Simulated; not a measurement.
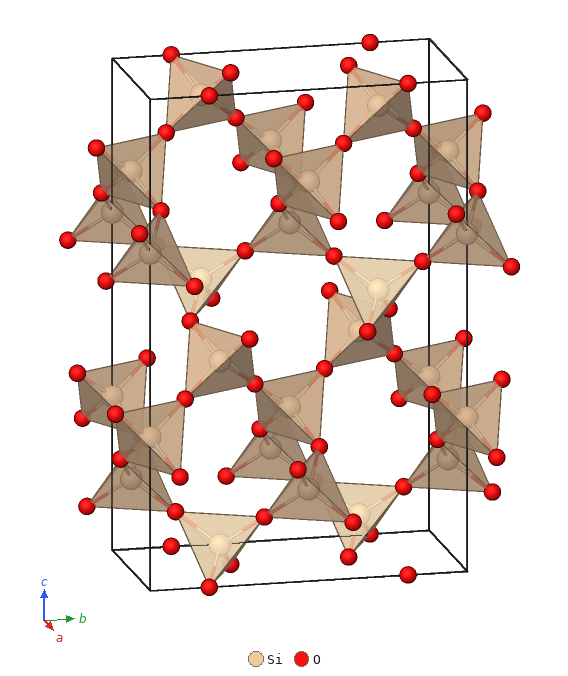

We look at a polyhedral model of the crystal slightly off an axis. The conventional unit cell is drawn as a box. Some neighbours outside the box are added.

SiO₂, space group Fddd (No. 70), a = 4.714 Å, b = 9.433 Å, c = 14.731 Å, α = 90.00°, β = 90.00°, γ = 90.00°. The initial geometry was a structure listed in the Materials Project. Earlier steps of the study, as a rule a relaxation of our own, may have changed the cell and positions, so they can lie some per cent off the listed ones. It was run through an electronic-structure code as a DFT input.

This one geometry was computed with an electronic-structure code (DFT, plane waves, PAW) at four levels of theory: PBE0, PBE, HSE06 and r2SCAN. It was relaxed beforehand with r2SCAN.

Question: Which level gives the highest pressure at this volume, and what does that say about its equilibrium volume?

Answer: Highest: PBE (4.9 GPa), which points to the largest equilibrium volume. Lowest, with the smallest volume: PBE0 (-0.1 GPa), HSE06 (0.0 GPa) and r2SCAN (0.0 GPa). Levels within 0.5 GPa of each other can't be told apart.

Question: How does the band gap change with the level of theory?

Answer: PBE: a gap of 5.78 eV, direct; r2SCAN: a gap of 6.40 eV, direct; HSE06: a gap of 7.59 eV, direct; PBE0: a gap of 8.36 eV, direct.

Question: Collect the results in a table.

Answer:
| level | cutoff (eV) | k-mesh of the run's cell | gap (eV) | pressure (GPa) |
| --- | --- | --- | --- | --- |
| PBE0 | 420 | 4×4×4 | 8.36 | -0.1 |
| PBE | 420 | 6×6×6 | 5.78 | 4.9 |
| HSE06 | 420 | 4×4×4 | 7.59 | 0.0 |
| r2SCAN | 500 | 6×6×6 | 6.40 | 0.0 |

Gaps are taken on the k-mesh, the band path or extra points of each run.

Wall times with 12 atoms in the input: r2SCAN single point, 4.5 s; PBE band structure, 6 s; PBE0 single point, 46 s; HSE06 single point, 49 s. They ran on one NVIDIA H100 GPU, with 2 threads of AMD EPYC 7R13 (Zen 3). The times give a sense of scale, and aren't a controlled comparison. The hosts were shared, so the times are rough. The program was a development build.
